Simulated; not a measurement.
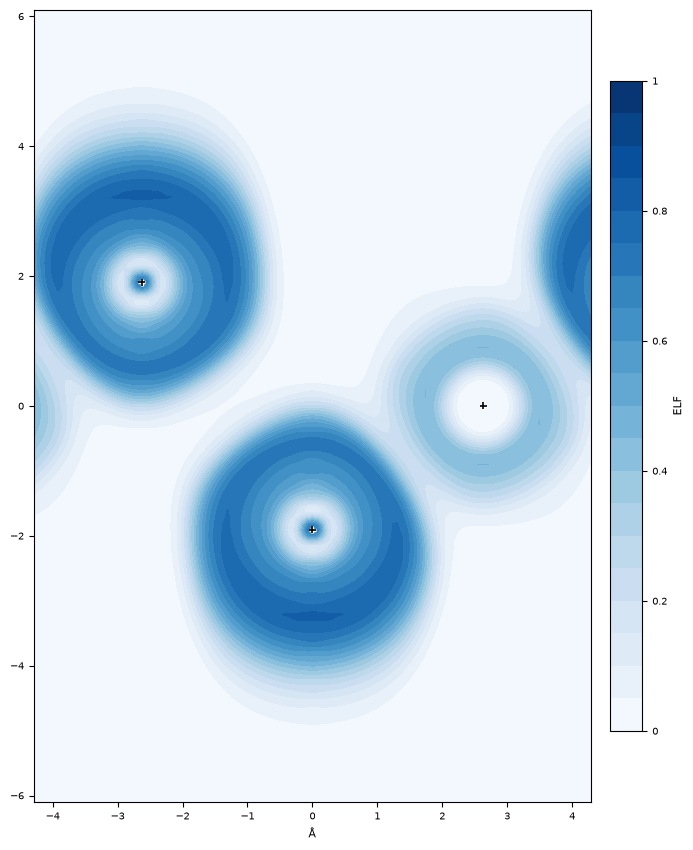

The electron localisation function on a plane through atoms (crosses mark nuclei in the plane).

Method: DFT PBE+D3(BJ), scalar-relativistic, plane waves, PAW.

Candidates:
A. PbI$_{2}$ (slab), a = 4.55 Å, b = 4.55 Å, c = 33.58 Å, α = 90.00°, β = 90.00°, γ = 120.00°. 
B. LaI$_{2}$ (slab), a = 4.08 Å, b = 4.08 Å, c = 32.00 Å, α = 90.00°, β = 90.00°, γ = 120.00°. Changed on purpose from its base cell (biaxial strain -0.040, atoms relaxed); spin-polarised.
C. LaSb (slab), a = 4.27 Å, b = 4.27 Å, c = 28.00 Å, α = 90.00°, β = 90.00°, γ = 90.00°. Changed on purpose from its base cell (biaxial strain -0.040, atoms relaxed).

> Which candidate gave the map?

Candidate A: PbI$_{2}$ on the (110) plane of the calculation cell, a cut from vacuum to vacuum, which holds I and Pb. Pb–I (3.25 Å): the ELF is about 0.35 at the midpoint and 0.25 at its lowest between the atoms.

Timing: 3 timed runs behind this (inputs of 2 to 3 atoms) took 8.2 to 64 s of wall time each, on 2 to 4 threads of various AMD EPYC and Intel Xeon processors. The hosts were shared, so the times are rough. The program was a development build.
